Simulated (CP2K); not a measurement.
**A series of single points on BeS**

System: BeS (F-43m, 2 atoms in the cell).
Method: Kohn-Sham DFT of a periodic cell, PBE, GTH-PBE with UZH-TZVP basis, no spin polarisation (CP2K 2026.2).

The 6 runs differ only in the geometry, by an even scaling of the cell at fixed fractional positions. The structure derives from an entry of the Crystallography Open Database.

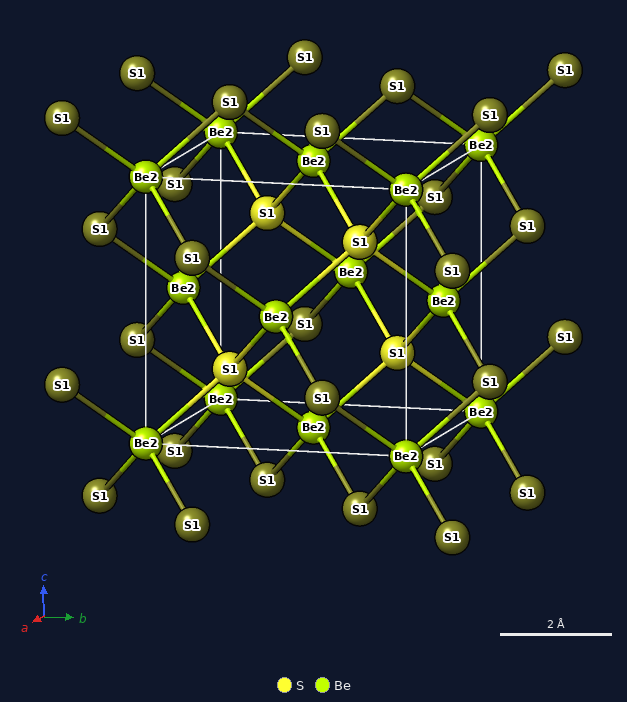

Figure 1. The structure of run 4 (ball-and-stick view of the cell 4 times as large as that of the calculation, set on its symmetry axes, seen slightly off an axis; neighbours outside the cell are drawn fainter; atoms are numbered from 1 in the order of the input). An atom can appear more than once, as a periodic image.

### Input of run 4
```
&GLOBAL
  PROJECT bes_eos
  RUN_TYPE ENERGY_FORCE
  PRINT_LEVEL LOW
&END GLOBAL
&FORCE_EVAL
  METHOD QS
  STRESS_TENSOR ANALYTICAL
  &DFT
    BASIS_SET_FILE_NAME BASIS_MOLOPT_UZH
    POTENTIAL_FILE_NAME POTENTIAL_UZH
    WFN_RESTART_FILE_NAME previous-RESTART.kp
    &MGRID
      CUTOFF 850
      REL_CUTOFF 60
      NGRIDS 5
    &END MGRID
    &QS
      METHOD GPW
      EPS_DEFAULT 1.0E-9
    &END QS
    &KPOINTS
      SCHEME MONKHORST-PACK 9 9 9
      GAMMA_CENTERED T
      SYMMETRY T
      SYMMETRY_BACKEND SPGLIB
    &END KPOINTS
    &SCF
      SCF_GUESS RESTART
      EPS_SCF 1.0E-6
      MAX_SCF 100
      ADDED_MOS 10
      CHOLESKY OFF
      EPS_EIGVAL 1.0E-7
      &DIAGONALIZATION ON
        ALGORITHM STANDARD
      &END DIAGONALIZATION
      &MIXING ON
        METHOD BROYDEN_MIXING
        ALPHA 0.4
        BETA 1.5
        NBUFFER 8
      &END MIXING
      &SMEAR ON
        METHOD FERMI_DIRAC
        ELECTRONIC_TEMPERATURE [K] 580.226
      &END SMEAR
    &END SCF
    &XC
      &XC_FUNCTIONAL
        &GGA_X_PBE
        &END GGA_X_PBE
        &GGA_C_PBE
        &END GGA_C_PBE
      &END XC_FUNCTIONAL
    &END XC
    &PRINT
      &KPOINTS ON
      &END KPOINTS
      &MULLIKEN ON
      &END MULLIKEN
      &MO ON
        ENERGIES T
        OCCUPATION_NUMBERS T
        &EACH
          QS_SCF 0
        &END EACH
        ADD_LAST NUMERIC
      &END MO
    &END PRINT
  &END DFT
  &SUBSYS
    &CELL
      A 3.4521802586 0.0000000000 0.0000000000
      B 1.7260901293 2.9896758023 0.0000000000
      C 1.7260901293 0.9965586008 2.8186933779
      PERIODIC XYZ
    &END CELL
    &COORD
      SCALED
      S   0.7500000000 0.7500000000 0.7500000000
      Be  0.0000000000 0.0000000000 0.0000000000
    &END COORD
    &KIND S
      BASIS_SET TZVP-MOLOPT-PBE-GTH-q6
      POTENTIAL GTH-PBE-q6
    &END KIND
    &KIND Be
      BASIS_SET TZVP-MOLOPT-PBE-GTH-q4
      POTENTIAL GTH-PBE-q4
    &END KIND
    &PRINT
      &ATOMIC_COORDINATES ON
      &END ATOMIC_COORDINATES
      &CELL ON
      &END CELL
    &END PRINT
  &END SUBSYS
  &PRINT
    &FORCES ON
    &END FORCES
    &STRESS_TENSOR ON
    &END STRESS_TENSOR
  &END PRINT
&END FORCE_EVAL
```

Command:
```bash
OMP_NUM_THREADS=1 cp2k.psmp -i bes_eos.inp -o bes_eos.out
```

Run 2 differs from it as follows:
```diff
-      A 3.4521802586 0.0000000000 0.0000000000
-      B 1.7260901293 2.9896758023 0.0000000000
-      C 1.7260901293 0.9965586008 2.8186933779
+      A 3.3831180464 0.0000000000 0.0000000000
+      B 1.6915590232 2.9298661721 0.0000000000
+      C 1.6915590232 0.9766220574 2.7623043177
```

### Results, with one run withheld

```tsv
run	volume per atom (Å³)	free energy per atom, from the lowest run given (meV)	pressure (GPa)	gap on the mesh (eV)
1	13.405	36.16	9.86	4.12
2	13.690	?	?	?
3	13.975	10.09	4.94	4.23
4	14.546	0.00	0.87	4.32
5	14.831	0.05	−0.90	4.37
6	15.116	3.12	−2.50	4.41
```

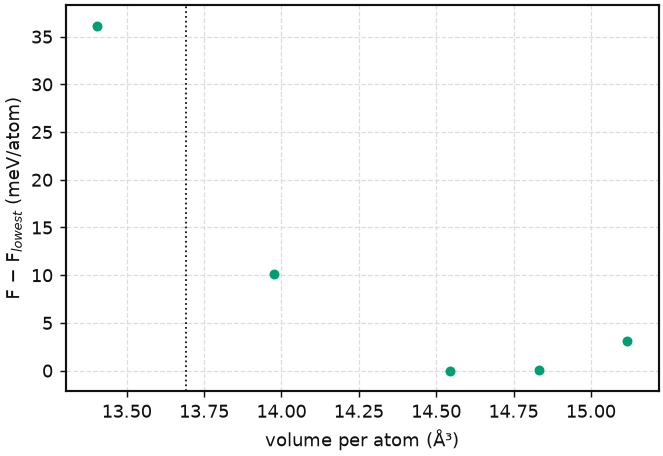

Figure 2. Free energy per atom of the runs given; the dotted line marks run 2.

What should run 2 give?

A cubic polynomial in V^(−2/3) (the Birch–Murnaghan form), fitted to the 5 runs given, misses them by at most 0.01 meV per atom. With x = V^(−2/3) − 0.16932 Å⁻², it reads F = 1.7997 + 1708.5 x + 3.3638e+05 x² − 1.2644e+05 x³ (meV per atom). At run 2 it gives 20.93 meV per atom, and the run itself gives 20.94. The slope of the fit gives a pressure −dF/dV of 7.29 GPa there, and the run prints 7.28 GPa. The fit has its minimum at 14.681 Å³ per atom, where V d²F/dV² gives 91 GPa: the bulk modulus at this level, since symmetry fixes the shape and the positions. The gap on the mesh goes, without turning, from 4.12 eV in run 1 to 4.41 eV in run 6; run 2 has 4.17 eV. These are gaps of this functional on this mesh, which can miss the band edges; they aren't the measured gap.

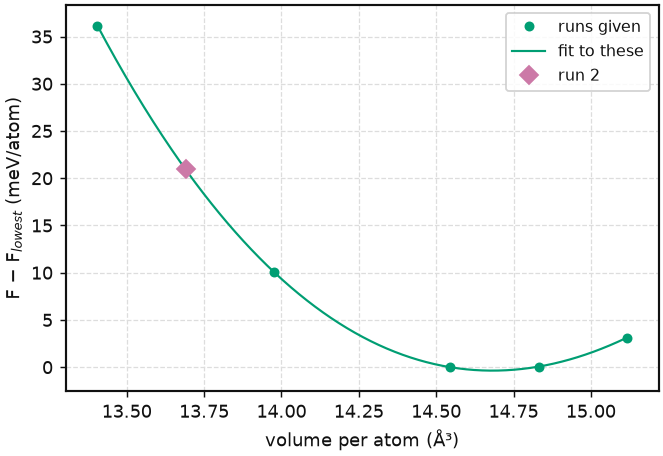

Figure 3. The fit and the withheld run.

### Some lines of the output (run 2)
```
[...]
 MO| Band gap:            0.246748 a.u.          6.714341 eV
 MO| Band gap:            0.271802 a.u.          7.396121 eV
 MO| Band gap:            0.270391 a.u.          7.357720 eV
 MO| Band gap:            0.258822 a.u.          7.042906 eV
 MO| Band gap:            0.255040 a.u.          6.939994 eV
 MO| Band gap:            0.274039 a.u.          7.456976 eV
 MO| Band gap:            0.275445 a.u.          7.495245 eV
 MO| Band gap:            0.279220 a.u.          7.597959 eV
 MO| Band gap:            0.271443 a.u.          7.386347 eV
 MO| Band gap:            0.265461 a.u.          7.223563 eV
 MO| Band gap:            0.286059 a.u.          7.784074 eV
 MO| Band gap:            0.276609 a.u.          7.526903 eV
 MO| Band gap:            0.309549 a.u.          8.423252 eV
 MO| Band gap:            0.329545 a.u.          8.967387 eV
```

Timing: 6 timed runs behind this (PBE single point; inputs of 2 atoms) took 8 to 9.2 s of wall time each (median 8.3 s), on one thread of AMD EPYC 9R45 (Zen 5). The hosts were shared, so the times are rough.
